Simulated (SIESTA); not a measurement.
# A series of single points on Pd

System: Pd (Fm-3m, 1 atom in the cell).
Method: Kohn-Sham DFT of a periodic cell, LDA, PseudoDojo 0.4 standard, converted to PSML, no spin polarisation (SIESTA 5.4.2).

The 7 runs differ only in the geometry, by an even scaling of the cell at fixed fractional positions. The structure derives from an entry of the Crystallography Open Database.

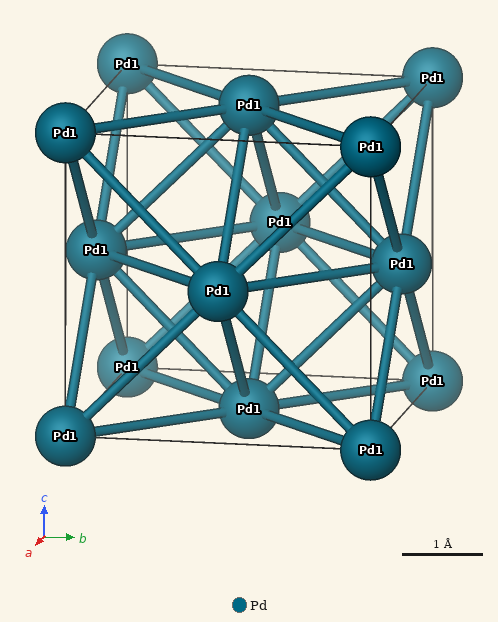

Figure 1. The structure of run 4 (ball-and-stick view of the cell 4 times as large as that of the calculation, set on its symmetry axes, seen slightly off an axis; atoms are numbered from 1 in the order of the input). An atom can appear more than once, as a periodic image.

## Input of run 4
```
SystemName                      Palladium
SystemLabel                     Pd
NumberOfSpecies                 1
NumberOfAtoms                   1
%block ChemicalSpeciesLabel
  1  46 Pd
%endblock ChemicalSpeciesLabel

LatticeConstant                 1.0 Ang
%block LatticeVectors
     0.0000000000     1.9465000000     1.9465000000
     1.9465000000     0.0000000000     1.9465000000
     1.9465000000     1.9465000000     0.0000000000
%endblock LatticeVectors
AtomicCoordinatesFormat         Fractional
%block AtomicCoordinatesAndAtomicSpecies
     0.0000000000     0.0000000000     0.0000000000  1  Pd
%endblock AtomicCoordinatesAndAtomicSpecies

%block kgrid.MonkhorstPack
   12   0   0  0.0
    0  12   0  0.0
    0   0  12  0.0
%endblock kgrid.MonkhorstPack
XC.Functional                   LDA
XC.Authors                      PW92
PAO.BasisSize                   DZP
PAO.EnergyShift                 0.003 Ry
Mesh.Cutoff                     800 Ry
OccupationFunction              FD
ElectronicTemperature           0.05 eV
MaxSCFIterations                120
SCF.MustConverge                false
SCF.Mixer.Method                Pulay
SCF.Mixer.Weight                0.25
SCF.Mixer.History               8
SCF.DM.Tolerance                5.0e-05
SCF.H.Tolerance                 1.0e-03 eV
WriteForces                     true
Charge.Mulliken                 end
BandLinesScale                  ReciprocalLatticeVectors
%block BandLines
    1    0.000000   0.000000   0.000000  \Gamma
   12    0.500000   0.000000   0.500000  X
    6    0.500000   0.250000   0.750000  W
    4    0.375000   0.375000   0.750000  K
   13    0.000000   0.000000   0.000000  \Gamma
   11    0.500000   0.500000   0.500000  L
    8    0.625000   0.250000   0.625000  U
    4    0.500000   0.250000   0.750000  W
    9    0.500000   0.500000   0.500000  L
    8    0.375000   0.375000   0.750000  K
    1    0.625000   0.250000   0.625000  U
    4    0.500000   0.000000   0.500000  X
%endblock BandLines
%block PAO.Basis
  Pd 5
  n=4 0 2
    2.827 0.000
  n=5 0 2
    8.463 0.000
  n=4 1 2
    3.241 0.000
  n=5 1 1
    8.463
  n=4 2 2
    5.842 0.000
%endblock PAO.Basis
```

Command:
```bash
siesta < Pd.fdf > Pd.out 2>&1
```

Run 6 has the same physical settings and fractional positions; its lattice vectors (Å) are:
```
   0.000000    1.972115    1.972115
   1.972115    0.000000    1.972115
   1.972115    1.972115    0.000000
```

## Results, with one run withheld

```csv
run,volume per atom (Å³),"free energy per atom, from the lowest run given (meV)",pressure (GPa)
1,13.865,5.09,5.26
2,14.160,0.00,0.40
3,14.455,3.25,−3.87
4,14.750,14.01,−7.70
5,15.045,31.25,−10.93
6,15.340,?,?
7,15.635,81.41,−16.13
```

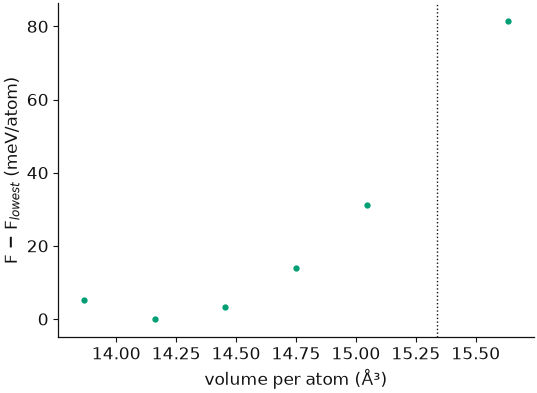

Figure 2. Free energy per atom of the runs given; the dotted line marks run 6.

What should run 6 give?

A cubic polynomial in V^(−2/3) (the Birch–Murnaghan form), fitted to the 6 runs given, misses them by at most 0.06 meV per atom. With x = V^(−2/3) − 0.16715 Å⁻², it reads F = 8.97 − 5121 x + 7.0961e+05 x² + 3.9612e+06 x³ (meV per atom). At run 6 it gives 53.92 meV per atom, and the run itself gives 53.93. The slope of the fit gives a pressure −dF/dV of −13.70 GPa there, and the run prints −13.65 GPa. The fit has its minimum at 14.185 Å³ per atom, where V d²F/dV² gives 220 GPa: the bulk modulus at this level, since symmetry fixes the shape and the positions.

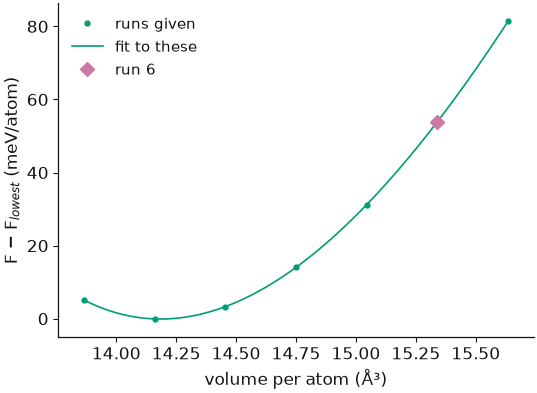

Figure 3. The fit and the withheld run.

## Some lines of the output (run 6)
```
[...]
outcell: Cell volume (Ang**3)        :     15.3400
stepf: Fermi-Dirac step function
siesta: Etot    =     -3671.917739
siesta: FreeEng =     -3671.939038
        iscf     Eharris(eV)        E_KS(eV)     FreeEng(eV)     dDmax    Ef(eV) dHmax(eV)
siesta: E_KS(eV) =            -3671.9832
siesta: E_KS - E_eggbox =     -3671.9832
siesta: Etot    =     -3671.983242
siesta: FreeEng =     -3672.004241
siesta:         Fermi =      -7.530564
siesta: Cell volume =         15.340042 Ang**3
    Orbital volume contribution        =           1.335210 eV
```

Notes: Points of doubt noted for this run: mulliken charges mean little with such far-reaching orbitals. With a small basis of atomic orbitals these values can differ much from converged plane-wave results.

Wall-clock times: LDA single point (6 runs), 46 to 59 s each on one thread of Intel Xeon Platinum 8259CL (Skylake/Cascade Lake); LDA band structure, 75 s on one thread of Arm Neoverse N1. The times give a sense of scale, and aren't a controlled comparison. The hosts were shared, so the times are rough.
